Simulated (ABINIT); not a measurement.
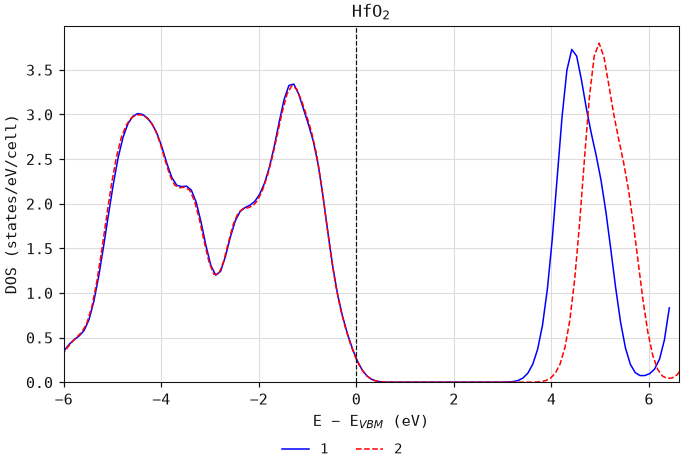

Total densities of states of fluorite-type HfO₂, space group Fm-3m (No. 225), 3 atoms in the primitive cell (cubic a = 5.115 Å), by two methods on the same cell. The DOS curves are built from the levels of the k mesh with Gaussians 0.55 eV wide, which also blur the band edges; ripples of that width can come from the mesh. Each is counted from its own valence-band top.

Q: Which curve is which? The methods: r2SCAN, PBEsol.

A: 1 is PBEsol; 2 is r2SCAN. PBEsol gives a gap of 3.64 eV and r2SCAN gives a gap of 4.23 eV.

Settings. PBEsol: PseudoDojo NC SR PBEsol v0.4.1 standard, no spin polarisation, no spin-orbit coupling, 9×9×9 k mesh, 1143 eV cutoff, Fermi-Dirac smearing of 0.05 eV (ABINIT). r2SCAN: JTH PAW PBE v2.0, no spin polarisation, no spin-orbit coupling, 9×9×9 k mesh, 762 eV cutoff, Fermi-Dirac smearing of 0.05 eV (ABINIT 10.8.3 (patched build)).

Gaps are the smallest over all k points computed. The cell is at −13 GPa in PBEsol and −12 GPa in r2SCAN. The mesh misses the band edges, which the band path finds closer together. Spin-orbit coupling is left out, which matters for Hf. LDA, GGA and most meta-GGA functionals understate gaps. The usual form of HfO2 is monoclinic (baddeleyite). r2SCAN: the PAW data sets were made with another functional.

Wall-clock times with 3 atoms in the input: PBEsol band structure, 3.6 min; r2SCAN band structure, 8.2 min. They ran on one thread of Arm Neoverse V1. Launch command: `abinit run.abi > log 2>&1`. The times give a sense of scale, and aren't a controlled comparison. The hosts were shared with other jobs, which can slow a run.
